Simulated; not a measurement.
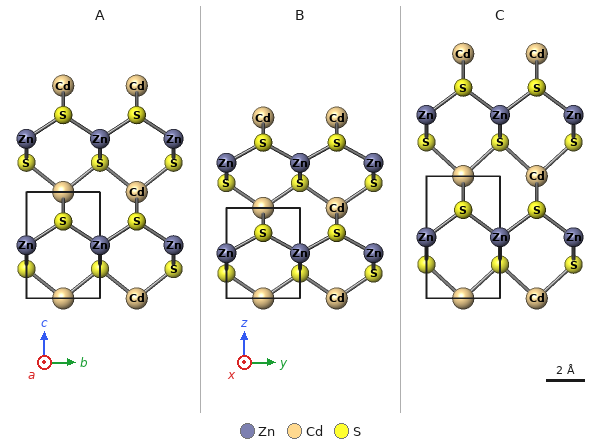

Solid ZnCdS2 (P-4m2): the cell is strained along z alone, with the atoms kept at their fractional coordinates. x, y and z are the Cartesian axes of the input. The picture is a ball-and-stick view of the cell of the calculation, repeated 1 × 2 × 2 with one cell outlined, seen along the a axis.

Theory: DFT PBEsol, scalar-relativistic, plane waves, PAW. Set-up: plane-wave cutoff 420 eV; k-point mesh 8 × 8 × 6; occupations gaussian; smearing width 0.05 eV; no spin polarisation. Energies (free energies at the smearing named) are counted from the cell as listed in its source, which wasn't relaxed.

Q: Order these geometries by energy, lowest first.

A: Lowest first: A (the strain 0.00, 0.0 meV/atom), B (the strain −0.15, 113.3 meV/atom), C (the strain 0.15, 158.4 meV/atom). Over the whole scan: of the computed points the lowest is at the strain 0.00, 0.0 meV/atom. At the ends of the scan the energy is 113.3 meV/atom (−0.15) and 158.4 meV/atom (0.15). The unrelaxed reference is under a pressure of −1.7 GPa, which tilts the curve. The distortion keeps the space group P-4m2. At the strain −0.15 the cell of the drawing goes c 5.719 → 4.861 Å.

Cost: 7 of the runs behind this (PBEsol single point; inputs of 4 atoms) took 9.8 to 14 s of wall time each (median 12 s), on one thread (processor not recorded). The program was a development build.
